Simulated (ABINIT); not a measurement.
**Phonon bands calculation of Ta (part 1 of 2)**

The run: phonon bands calculation of Ta (Fm-3m, 1 atom in the cell). Method and program: Kohn-Sham DFT of a periodic cell, PBEsol, PseudoDojo NC SR PBEsol v0.4.1 standard, no spin polarisation (ABINIT 10.8.3).

The structure derives from an entry of the Crystallography Open Database.

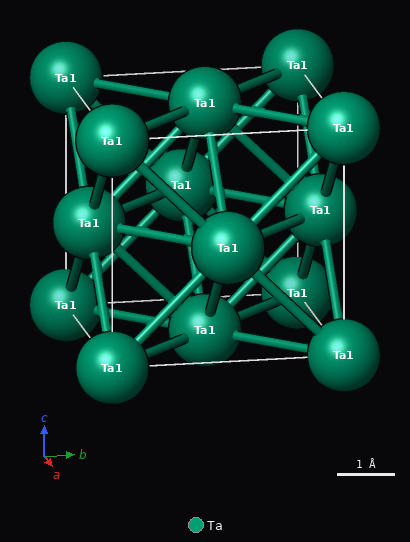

Fig. 1: The structure as given in the input (ball-and-stick view of the cell 4 times as large as that of the calculation, set on its symmetry axes, seen slightly off an axis; atoms are numbered from 1 in the order of the input). An atom can appear more than once, as a periodic image. Near neighbours in the periodic cell (some may lie outside the picture): Ta has 12 Ta at 2.96 Å.

The input
```
# Datasets
ndtset 4

# Pseudopotentials
pp_dirpath "./"
pseudos "Ta.upf"

# Structure
acell 2.9605470994 2.9605470994 2.9605470994 Angstrom
rprim
     0.0000000000     0.7071067812     0.7071067812
     0.7071067812     0.0000000000     0.7071067812
     0.7071067812     0.7071067812     0.0000000000
ntypat 1
znucl 73
natom 1
typat 1
chkprim 0
chksymtnons 0
tolsym 1.0e-6
xred
            0.0            0.0            0.0

# Plane-wave basis
ecut 789.130201 eV
ecutsm 0.5

# k points
ngkpt 10 10 10
nshiftk 1
shiftk 0.0 0.0 0.0

# Exchange and correlation
ixc -116133

# Bands and occupations
nband 15
occopt 7
tsmear 0.1 eV

# SCF cycle
nstep 80

# Output
prteig 0
prtebands 0
prtwf 0
prtden 0
prtpot 0

# Dataset 1: ground state
kptopt1 1
tolvrs1 1.0e-15
prtwf1 1
tolwfr1 1.0e-14
nbdbuf1 4
nline1 6

# Dataset 2: response at q = 0 to atomic displacements
rfphon2 1
rfatpol2 1 1
rfdir2 1 1 1
getwfk2 1
kptopt2 2
nqpt2 1
qpt2 0.0 0.0 0.0
tolvrs2 1.0e-10

# Dataset 3: atomic displacements at q = 0.5 0.0 0.0
rfphon3 1
rfatpol3 1 1
rfdir3 1 1 1
getwfk3 1
kptopt3 3
nqpt3 1
qpt3 1/2 0.0 0.0
tolvrs3 1.0e-10

# Dataset 4: atomic displacements at q = 0.5 0.5 0.0
rfphon4 1
rfatpol4 1 1
rfdir4 1 1 1
getwfk4 1
kptopt4 3
nqpt4 1
qpt4 1/2 1/2 0.0
tolvrs4 1.0e-10
```

File mrgddb.in
```
merged_DDB
Ta
4
runo_DS1_DDB
runo_DS2_DDB
runo_DS3_DDB
runo_DS4_DDB
```

File anaddb.abi
```
ddb_filepath "merged_DDB"
output_file "anaddb.abo"
outdata_prefix "ana"
asr 1
chneut 0
dipdip 0
dieflag 0
enunit 0
ifcflag 1
brav 1
ngqpt 2 2 2
nqshft 1
q1shft 0.0 0.0 0.0
nqpath 10
ndivsm 6
qpath
     0.0000000000     0.0000000000     0.0000000000
     0.5000000000     0.0000000000     0.5000000000
     0.5000000000     0.2500000000     0.7500000000
     0.3750000000     0.3750000000     0.7500000000
     0.0000000000     0.0000000000     0.0000000000
     0.5000000000     0.5000000000     0.5000000000
     0.6250000000     0.2500000000     0.6250000000
     0.5000000000     0.2500000000     0.7500000000
     0.5000000000     0.5000000000     0.5000000000
     0.3750000000     0.3750000000     0.7500000000
prtdos 2
ng2qpt 20 20 20
dosdeltae 2.0e-5
```

Launch command:
```bash
mpirun --bind-to none -np 4 abinit run.abi > log 2>&1
mrgddb < mrgddb.in > mrgddb.log 2>&1
anaddb anaddb.abi > anaddb.log 2>&1
```

The program's output
```
.Version 10.8.3 of ABINIT
 DATASET    1 : space group Fm -3 m (#225); Bravais cF (face-center cubic)
================================================================================
 Values of the parameters that define the memory need for DATASET  1.
     intxc =       0    ionmov =       0      iscf =       7    lmnmax =       8
     lnmax =       8     mgfft =      30  mpssoang =       4    mqgrid =    3001
     natom =       1  nloc_mem =       1    nspden =       1   nspinor =       1
    nsppol =       1      nsym =      48    n1xccc =    2501    ntypat =       1
    occopt =       7   xclevel =       2
       mpw =         938          nfft =       27000          nkpt =          47
================================================================================
================================================================================

 DATASET    2 : space group Fm -3 m (#225); Bravais cF (face-center cubic)
================================================================================
 Values of the parameters that define the memory need for DATASET  2 (RF).
     intxc =       0      iscf =       7    lmnmax =       8     lnmax =       8
     mgfft =      30  mpssoang =       4    mqgrid =    3001     natom =       1
  nloc_mem =       1    nspden =       1   nspinor =       1    nsppol =       1
      nsym =      48    n1xccc =    2501    ntypat =       1    occopt =       7
   xclevel =       2
      nfft =       27000          nkpt =         504
================================================================================
================================================================================

 DATASET    3 : space group Fm -3 m (#225); Bravais cF (face-center cubic)
================================================================================
 Values of the parameters that define the memory need for DATASET  3 (RF).
     intxc =       0      iscf =       7    lmnmax =       8     lnmax =       8
     mgfft =      30  mpssoang =       4    mqgrid =    3001     natom =       1
  nloc_mem =       1    nspden =       1   nspinor =       1    nsppol =       1
      nsym =      48    n1xccc =    2501    ntypat =       1    occopt =       7
   xclevel =       2
      nfft =       27000          nkpt =        1000
================================================================================
================================================================================

 DATASET    4 : space group Fm -3 m (#225); Bravais cF (face-center cubic)
================================================================================
 Values of the parameters that define the memory need for DATASET  4 (RF).
     intxc =       0      iscf =       7    lmnmax =       8     lnmax =       8
     mgfft =      30  mpssoang =       4    mqgrid =    3001     natom =       1
  nloc_mem =       1    nspden =       1   nspinor =       1    nsppol =       1
      nsym =      48    n1xccc =    2501    ntypat =       1    occopt =       7
   xclevel =       2
      nfft =       27000          nkpt =        1000
================================================================================
================================================================================

--------------------------------------------------------------------------------
------------- Echo of variables that govern the present computation ------------
--------------------------------------------------------------------------------
 -outvars: echo values of preprocessed input variables --------
            acell      5.5946232007E+00  5.5946232007E+00  5.5946232007E+00 Bohr
              amu      1.80947900E+02
          chkprim           0
      chksymtnons           0
             ecut      2.90000000E+01 Hartree
           ecutsm      5.00000000E-01 Hartree
           getwfk1          0
           getwfk2          1
           getwfk3          1
           getwfk4          1
                       outvar_i_n : Printing only first  50 k-points.
              ixc     -116133
           jdtset        1    2    3    4
                       outvar_i_n : Printing only first  50 k-points.
           kptopt1          1
           kptopt2          2
           kptopt3          3
           kptopt4          3
         kptrlatt       10    0    0      0   10    0      0    0   10
          kptrlen      5.59462320E+01
            natom           1
            nband1         15
            nband2         15
            nband3         15
            nband4         15
           nbdbuf1          4
           nbdbuf2          2
           nbdbuf3          2
           nbdbuf4          2
           ndtset           4
            ngfft          30      30      30
             nkpt1         47
             nkpt2        504
             nkpt3       1000
             nkpt4       1000
            nline1          6
            nline2          4
            nline3          4
            nline4          4
             nqpt1          0
             nqpt2          1
             nqpt3          1
             nqpt4          1
            nstep          80
             nsym          48
           ntypat           1
                       prtocc : prtvol=0, do not print more k-points.
                       prtocc : prtvol=0, do not print more k-points.
                       prtocc : prtvol=0, do not print more k-points.
           occopt           7
        optdriver1          0
        optdriver2          1
        optdriver3          1
        optdriver4          1
           prtden           0
        prtebands           0
           prteig           0
            prtwf1          1
            prtwf2          0
            prtwf3          0
            prtwf4          0
              qpt1     0.00000000E+00  0.00000000E+00  0.00000000E+00
              qpt2     0.00000000E+00  0.00000000E+00  0.00000000E+00
              qpt3     5.00000000E-01  0.00000000E+00  0.00000000E+00
              qpt4     5.00000000E-01  5.00000000E-01  0.00000000E+00
           rfphon1          0
           rfphon2          1
           rfphon3          1
           rfphon4          1
            rprim      0.0000000000E+00  7.0710678120E-01  7.0710678120E-01
                       7.0710678120E-01  0.0000000000E+00  7.0710678120E-01
                       7.0710678120E-01  7.0710678120E-01  0.0000000000E+00
          spgroup         225
           tolsym      1.00000000E-06
           tolvrs1     1.00000000E-15
           tolvrs2     1.00000000E-10
           tolvrs3     1.00000000E-10
           tolvrs4     1.00000000E-10
           tolwfr1     1.00000000E-14
           tolwfr2     0.00000000E+00
           tolwfr3     0.00000000E+00
           tolwfr4     0.00000000E+00
           tsmear      3.67493222E-03 Hartree
            typat      1
                       outvars : Printing only first  50 k-points.
            znucl       73.00000

================================================================================

 chkinp: Checking input parameters for consistency, jdtset=   1.

 chkinp: Checking input parameters for consistency, jdtset=   2.

 chkinp: Checking input parameters for consistency, jdtset=   3.

 chkinp: Checking input parameters for consistency, jdtset=   4.

================================================================================
== DATASET  1 ==================================================================

--- !DatasetInfo
iteration_state: {dtset: 1, }
dimensions: {natom: 1, nkpt: 47, mband: 15, nsppol: 1, nspinor: 1, nspden: 1, mpw: 938, }
cutoff_energies: {ecut:  29.0, pawecutdg:  -1.0, }
electrons: {nelect:   1.30000000E+01, charge:   0.00000000E+00, occopt:   7.00000000E+00, tsmear:   3.67493222E-03, }
meta: {optdriver: 0, ionmov: 0, optcell: 0, iscf: 7, paral_kgb: 0, }
...

 Real(R)+Recip(G) space primitive vectors, cartesian coordinates (Bohr,Bohr^-1):
 R(1)=  0.0000000  3.9559960  3.9559960  G(1)= -0.1263904  0.1263904  0.1263904
 R(2)=  3.9559960  0.0000000  3.9559960  G(2)=  0.1263904 -0.1263904  0.1263904
 R(3)=  3.9559960  3.9559960  0.0000000  G(3)=  0.1263904  0.1263904 -0.1263904
 Unit cell volume ucvol=  1.2382192E+02 bohr^3
 Angles (23,13,12)=  6.00000000E+01  6.00000000E+01  6.00000000E+01 degrees

 getcut: wavevector=  0.0000  0.0000  0.0000  ngfft=  30  30  30
         ecut(hartree)=     29.000   => boxcut(ratio)=   2.21446

 getcut : COMMENT -
  Note that boxcut > 2.2 ; recall that boxcut=Gcut(box)/Gcut(sphere) = 2
  is sufficient for exact treatment of convolution.
  Such a large boxcut is a waste : you could raise ecut
  e.g. ecut=   35.552866 Hartrees makes boxcut=2

--- Pseudopotential description ------------------------------------------------
- pspini: atom type   1  psp file is ./Ta.upf
  73.00000  13.00000  180301                  znucl, zion, pspdat
12 -116133 3 -1 1432                          pspcod,pspxc,lmax,lloc,mmax
     nproj     2     2     2     2

   2.82201481E+02                                ecore*ucvol(ha*bohr**3)
--------------------------------------------------------------------------------

================================================================================

--- !BeginCycle
iteration_state: {dtset: 1, }
solver: {iscf: 7, nstep: 80, nline: 6, wfoptalg: 0, }
tolerances: {tolwfr: 1.00E-14, tolvrs: 1.00E-15, }
...

     iter   Etot(hartree)      deltaE(h)  residm     vres2
 ETOT  1  -65.051687136779    -6.505E+01 5.677E-02 2.169E+01
 ETOT  2  -65.071938610096    -2.025E-02 1.817E-06 1.593E+00
 ETOT  3  -65.072258368280    -3.198E-04 1.995E-05 1.315E-03
 ETOT  4  -65.072258674555    -3.063E-07 1.847E-08 3.583E-06
 ETOT  5  -65.072258675184    -6.282E-10 6.510E-11 9.640E-09
 ETOT  6  -65.072258675185    -1.023E-12 1.742E-13 1.039E-10
 ETOT  7  -65.072258675185    -3.695E-13 9.216E-15 3.116E-12
 ETOT  8  -65.072258675184     8.811E-13 9.220E-15 4.724E-14
 ETOT  9  -65.072258675184    -2.274E-13 9.336E-15 1.316E-16

 At SCF step    9  max residual=  9.34E-15 < tolwfr=  1.00E-14 AND vres2   =  1.32E-16 < tolvrs=  1.00E-15 =>converged.

 Cartesian components of stress tensor (hartree/bohr^3)
  sigma(1 1)=  7.41704335E-05  sigma(3 2)=  0.00000000E+00
  sigma(2 2)=  7.41704335E-05  sigma(3 1)=  0.00000000E+00
  sigma(3 3)=  7.41704335E-05  sigma(2 1)=  0.00000000E+00

--- !ResultsGS
iteration_state: {dtset: 1, }
comment   : Summary of ground state results
lattice_vectors:
- [  0.0000000,   3.9559960,   3.9559960, ]
- [  3.9559960,   0.0000000,   3.9559960, ]
- [  3.9559960,   3.9559960,   0.0000000, ]
lattice_lengths: [   5.59462,    5.59462,    5.59462, ]
lattice_angles: [ 60.000,  60.000,  60.000, ] # degrees, (23, 13, 12)
lattice_volume:   1.2382192E+02
convergence: {deltae: -2.274E-13, res2:  1.316E-16, residm:  9.336E-15, diffor: null, }
etotal    :  -6.50722587E+01
entropy   :   0.00000000E+00
fermie    :   4.97071783E-01
cartesian_stress_tensor: # hartree/bohr^3
- [  7.41704335E-05,   0.00000000E+00,   0.00000000E+00, ]
- [  0.00000000E+00,   7.41704335E-05,   0.00000000E+00, ]
- [  0.00000000E+00,   0.00000000E+00,   7.41704335E-05, ]
pressure_GPa:  -2.1822E+00
xred      :
- [  0.0000E+00,   0.0000E+00,   0.0000E+00, Ta]
cartesian_forces: # hartree/bohr
- [ -0.00000000E+00,  -0.00000000E+00,  -0.00000000E+00, ]
force_length_stats: {min:   0.00000000E+00, max:   0.00000000E+00, mean:   0.00000000E+00, }
...

 Integrated electronic density in atomic spheres:
 ------------------------------------------------
 Atom  Sphere_radius  Integrated_density
    1        2.00000          9.26304284
================================================================================

 ----iterations are completed or convergence reached----

 Mean square residual over all n,k,spin=   38.239E-16; max=  93.357E-16
 reduced coordinates (array xred) for    1 atoms
       0.000000000000      0.000000000000      0.000000000000
 rms dE/dt=  0.0000E+00; max dE/dt=  0.0000E+00; dE/dt below (all hartree)
    1       0.000000000000      0.000000000000      0.000000000000

 cartesian coordinates (angstrom) at end:
    1      0.00000000000000     0.00000000000000     0.00000000000000

 cartesian forces (hartree/bohr) at end:
    1     -0.00000000000000    -0.00000000000000    -0.00000000000000
 frms,max,avg= 0.0000000E+00 0.0000000E+00   0.000E+00  0.000E+00  0.000E+00 h/b

 cartesian forces (eV/Angstrom) at end:
    1     -0.00000000000000    -0.00000000000000    -0.00000000000000
 frms,max,avg= 0.0000000E+00 0.0000000E+00   0.000E+00  0.000E+00  0.000E+00 e/A
 length scales=  5.594623200717  5.594623200717  5.594623200717 bohr
              =  2.960547099400  2.960547099400  2.960547099400 angstroms
 Fermi (or HOMO) energy (hartree) =   0.49707   Average Vxc (hartree)=  -0.48282
 Eigenvalues (hartree) for nkpt=  47  k points:
 kpt#   1, nband= 15, wtk=  0.00100, kpt=  0.0000  0.0000  0.0000 (reduced coord)
  -1.98572   -0.73407   -0.73407   -0.73407    0.19383    0.51205    0.51205    0.51205
   0.62560    0.62560    0.94480    1.12241    1.12241    1.12241    1.26177
      occupation numbers for kpt#   1
   2.00000    2.00000    2.00000    2.00000    2.00000    0.00000    0.00000    0.00000
   0.00000    0.00000    0.00000    0.00000    0.00000    0.00000    0.00000
 prteigrs : prtvol=0 or 1, do not print more k-points.
```
